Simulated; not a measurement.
System: AlGaN₂, space group P-4m2 (No. 115).

The given structure:
```yaml
crystal:
  lattice:
    - [-3.11529, 0.00000, 0.00000]
    - [0.00000, -3.11529, 0.00000]
    - [0.00000, 0.00000, 13.15299]
  atoms:
    - { symbol: Al, position: [0.50000, 0.50000, 0.12337] }
    - { symbol: Al, position: [0.50000, 0.50000, 0.45670] }
    - { symbol: Al, position: [0.50000, 0.50000, 0.79003] }
    - { symbol: Ga, position: [0.00000, 0.00000, 0.29003] }
    - { symbol: Ga, position: [0.00000, 0.00000, 0.62337] }
    - { symbol: Ga, position: [0.00000, 0.00000, 0.95670] }
    - { symbol: N, position: [0.50000, 0.00000, 0.20338] }
    - { symbol: N, position: [0.50000, 0.00000, 0.53672] }
    - { symbol: N, position: [0.50000, 0.00000, 0.87005] }
    - { symbol: N, position: [0.00000, 0.50000, 0.04335] }
    - { symbol: N, position: [0.00000, 0.50000, 0.37668] }
    - { symbol: N, position: [0.00000, 0.50000, 0.71002] }
```

Computed with an electronic-structure code: rigid slide of a crystal across a plane by tilting cell vector c, one fault a cell, unrelaxed, by plane-wave density functional theory with PAW datasets, free energies less that of the undisturbed cell; scalar-relativistic. Level: LDA, no spin polarisation.

wave cutoff 420 eV; k mesh 7×7×2; occupations Gaussian; smearing width 0.05 eV; k shift (0, 0, 0) (mesh steps); start relaxed; height of the cut 0 (fraction of cell vector c); slip vector (0, 1) (multiples of cell vectors a and b).

The points at slip 0.6, 0.7, 0.8 and 0.9 follow from computed ones by symmetry.

Describe the result: the fault energy against slip. The slip takes the values 0.0, 0.1, 0.2, 0.3, 0.4, 0.5, 0.6, 0.7, 0.8, 0.9.

The highest fault energy among the points, the barrier to rigid slip along this vector, is 31100 mJ/m² at slip 0.5; no local minimum, hence no metastable fault, shows among the points. The spacing at cut is 1.14 Å.

```tsv
slip (fraction of the slip vector)	fault energy (mJ/m²)
0.0	0.0
0.1	1099.7
0.2	5246.8
0.3	14020.1
0.4	25461.2
0.5	31119.5
0.6	25461.2
0.7	14020.1
0.8	5246.8
0.9	1099.7
```

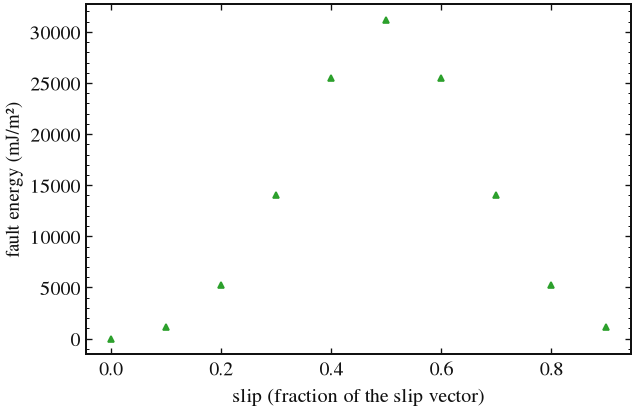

Caveats: atoms far too close at some points of the scan; odd k mesh can miss points on the zone edge.

Run times: 6 of the runs behind this (LDA single point; inputs of 12 atoms) took 15 to 22 s of wall time each (median 20 s), on 2 threads of Intel Xeon at 2.5 GHz (Skylake/Cascade Lake). Launch command: `dft run input.yaml --threads 2 --pin off --max-ram 5120MiB --backend cpu --events-out ev --progress --plain --runs-dir out`. The hosts were shared with other jobs. The program was a development build.
